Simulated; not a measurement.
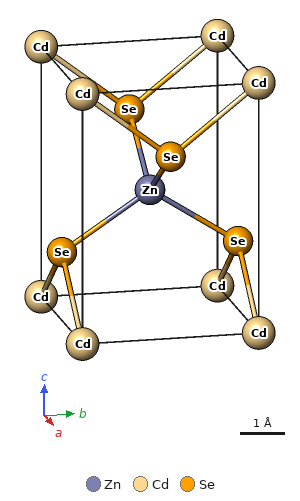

Phonons of crystalline ZnCdSe2, space group P-4m2 (No. 115), at the zone centre. The picture is a ball-and-stick view of the cell of the calculation, seen slightly off an axis.

Computed with DFT PBE, scalar-relativistic, plane waves, PAW.

Input file:
```yaml
crystal:
  lattice:
    - [4.196686156, 0.0, 0.0]
    - [0.0, 4.196686156, 0.0]
    - [0.0, 0.0, 6.0183597942]
  atoms:
    - { symbol: Zn, position: [0.5, 0.5, 0.5] }
    - { symbol: Cd, position: [0.0, 0.0, 0.0] }
    - { symbol: Se, position: [0.0, 0.5, 0.7270123262] }
    - { symbol: Se, position: [0.5, 0.0, 0.2729876738] }
basis:
  ecutwfc: 420
kpoints:
  mp_grid: { grid: [8, 8, 6] }
hamiltonian:
  xc: pbe
scf:
  occupations: { method: fixed }
output:
  eigenvalues: true
phonons:
  method: dfpt
  dielectric: true
  rigid_motions: translations
  eigenvectors: true
  qmesh: [2, 2, 1]
  temperatures: { t_max: 1000, t_step: 100 }
  qpath:
    path:
      - [[0.0, 0.0, 0.0], [0.0, 0.5, 0.0], [0.5, 0.5, 0.0], [0.0, 0.0, 0.0], [0.0, 0.0, 0.5], [0.0, 0.5, 0.5], [0.5, 0.5, 0.5], [0.0, 0.0, 0.5]]
      - [[0.0, 0.5, 0.0], [0.0, 0.5, 0.5]]
      - [[0.5, 0.5, 0.0], [0.5, 0.5, 0.5]]
    npoints: 8
```

Command:
```bash
dft run input.yaml --threads 1 --pin off --max-ram 2560MiB --backend cpu --events-out ev --progress --plain --runs-dir out
```

Frequencies are those without the non-analytic (LO–TO) term.

> Give the spectrum at this point.

The calculation's cell holds 4 atoms, so there are 9 optical modes, in 6 levels. The optical modes span 3E + 2B₂ + A₁. No level is unstable.

```tsv
level	symmetry	frequency (cm⁻¹)	activity
1	E	53	infrared- and Raman-active
2	B₂	155	infrared- and Raman-active
3	E	166	infrared- and Raman-active
4	A₁	173	Raman-active
5	B₂	183	infrared- and Raman-active
6	E	185	infrared- and Raman-active
```

The displacement patterns (one member of each degenerate set):

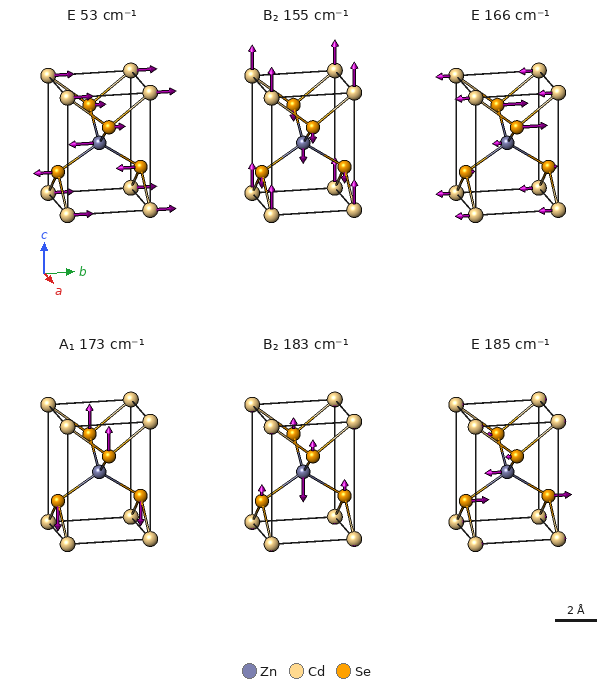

Run time: the PBE phonon run behind this needed 32 min on one thread of Intel Xeon at 2.7 GHz, with a peak memory of 1.9 GiB. The host was shared, so the time is rough. The program was a development build.
